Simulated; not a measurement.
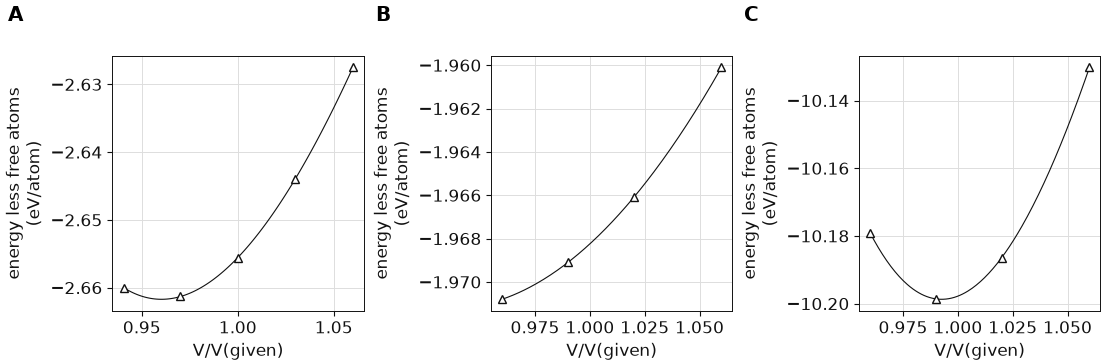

Each panel shows the energy less free atoms against V/V(given) for one of these solids: AgI, Fm-3m (No. 225), 27.9 Å³/atom; Ir, Fm-3m (No. 225), 14.1 Å³/atom; Li, Im-3m (No. 229), 21.4 Å³/atom.

Method: periodic Kohn-Sham DFT of a crystal at fixed atoms, scaled to the stated factor times the given cell; pressure positive in compression, energy less spherical unpolarised free atoms. Level: PBEsol.

Q: Which panel belongs to which solid?

A: A is AgI (energy less free atoms from −2.6613 eV/atom to −2.6275 eV/atom, V0 26.8 Å³/atom, B0 46.8 GPa); B is Li (energy less free atoms from −1.9708 eV/atom to −1.9601 eV/atom); C is Ir (energy less free atoms from −10.1986 eV/atom to −10.1302 eV/atom).

For AgI, limits of the calculation: no spin-orbit coupling on heavy atoms; small gap, it may come from the mesh.

For Ir, limits of the calculation: no spin-orbit coupling on heavy atoms.

For Li, limits of the calculation: the volumes run don't bracket the minimum of the energy, so any equilibrium value is extrapolated.

Timing: 13 timed runs behind this took 1.8 to 22 s of wall time each (median 8.9 s), on one thread of Arm Neoverse V1 or Arm Neoverse V2. Launch command: `dft run input.yaml --threads 1 --pin off --max-ram 3072MiB --backend cpu --events-out ev --progress --plain --runs-dir out`. The hosts were shared, and the program was a development build.
